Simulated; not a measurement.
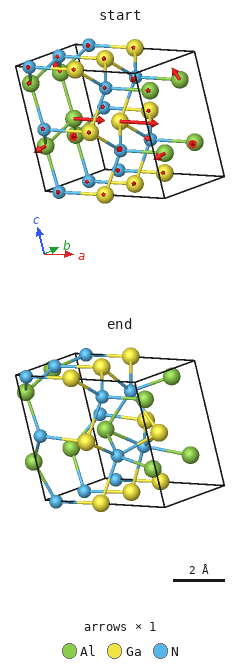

The structure of a defect cell of composition Al$_{5}$Ga$_{4}$N$_{7}$ (coarse preliminary run) before (top) and after (bottom) a relaxation, at one scale. The red arrows give the displacements, at their true length.

A ball-and-stick model of the cell of the calculation (origin shifted), seen slightly off an axis.

Case: Al on a N site (c), charge +0, atoms relaxed at the host's cell.

Computed with DFT PBE, scalar-relativistic, plane waves, PAW.

Input
```yaml
crystal:
  lattice:
    - [0.0, 0.0, 5.1427755772]
    - [6.3444416077, -1.0e-10, 0.0]
    - [-3.1722208038, 5.4944476052, 0.0]
  atoms:
    - { symbol: Al, position: [0.9992953879, 0.5, 0.5] }
    - { symbol: Al, position: [0.9992953879, 0.5, 0.0] }
    - { symbol: Al, position: [0.9992953879, 0.0, 0.5] }
    - { symbol: Al, position: [0.9992953879, 0.0, 0.0] }
    - { symbol: Ga, position: [0.4972710442, 0.3333333333, 0.1666666667] }
    - { symbol: Ga, position: [0.4972710442, 0.3333333333, 0.6666666667] }
    - { symbol: Ga, position: [0.4972710442, 0.8333333333, 0.1666666667] }
    - { symbol: Ga, position: [0.4972710442, 0.8333333333, 0.6666666667] }
    - { symbol: Al, position: [0.1116634289, 0.3333333333, 0.1666666667] }
    - { symbol: "N", position: [0.1116634289, 0.3333333333, 0.6666666667] }
    - { symbol: "N", position: [0.1116634289, 0.8333333333, 0.1666666667] }
    - { symbol: "N", position: [0.1116634289, 0.8333333333, 0.6666666667] }
    - { symbol: "N", position: [0.628170149, 0.5, 0.5] }
    - { symbol: "N", position: [0.628170149, 0.5, 0.0] }
    - { symbol: "N", position: [0.628170149, 0.0, 0.5] }
    - { symbol: "N", position: [0.628170149, 0.0, 0.0] }
  host:
    lattice:
      - [3.1722208039, 0.0, 0.0]
      - [-1.5861104019, 2.7472238026, 0.0]
      - [0.0, 0.0, 5.1427755772]
    atoms:
      - { symbol: Al, position: [0.0, 0.0, 0.9992953879] }
      - { symbol: Ga, position: [0.6666666667, 0.3333333333, 0.4972710442] }
      - { symbol: "N", position: [0.6666666667, 0.3333333333, 0.1116634289] }
      - { symbol: "N", position: [0.0, 0.0, 0.628170149] }
basis:
  ecutwfc: 420
  xc_grid: 2
kpoints:
  mp_grid: { grid: [1, 1, 1], shift: [0.0, 0.0, 0.0] }
hamiltonian:
  xc: pbe
scf:
  occupations: { method: gaussian, width: 0.01 }
output:
  forces: true
  stress: false
  eigenvalues: true
  charged_corrections:
    defect_position: [0.11166343, 0.33333333, 0.16666667]
    epsilon: [[9.311, 0.0, 0.0], [0.0, 9.311, 0.0], [0.0, 0.0, 10.5141]]
relax:
  adjacent_minimum: "off"
  f_tol: 0.025
  max_steps: 45
```

Run as
```bash
dft run input.yaml --threads 4 --pin off --max-ram 10240MiB --backend cpu --events-out ev --progress --plain --runs-dir out
```

Question: What changed between the two?

Answer: The energy falls by 8.946 eV per cell of the calculation in 15 geometry steps. Largest force component: 10 eV/Å at the start, 0.0085 eV/Å at the end. The largest move is that of Ga5, 1.69 Å along +a. Largest moves by element: Ga 1.69 Å, Al 1.36 Å, N 0.31 Å. The cell stays as it was. Among the contacts that change: Al1–Al9 1.920 → 3.251 Å, Al9–N13 3.226 → 1.941 Å, Al1–Al2 3.172 → 2.350 Å, Al1–Ga5 3.165 → 2.369 Å. New bonds form, among them: Al9–N13 (3.23 → 1.94 Å), Al9–N14 (3.23 → 1.94 Å), Al9–N16 (3.23 → 1.94 Å). Among the angles between lasting bonds that change: Al4–N16–Ga5 110.2° → 74.1°, Al1–N12–Al4 111.4° → 77.5°, N13–Ga5–N14 108.8° → 87.1°. The run took 17 s on 4 threads of Oxide Virtual Turin-like Processor (Zen 5) (shared host), peak memory 0.42 GiB.

Limits of the set-up: the periodic images lie only 5.1 Å apart, so the values are limited by the cell's size.
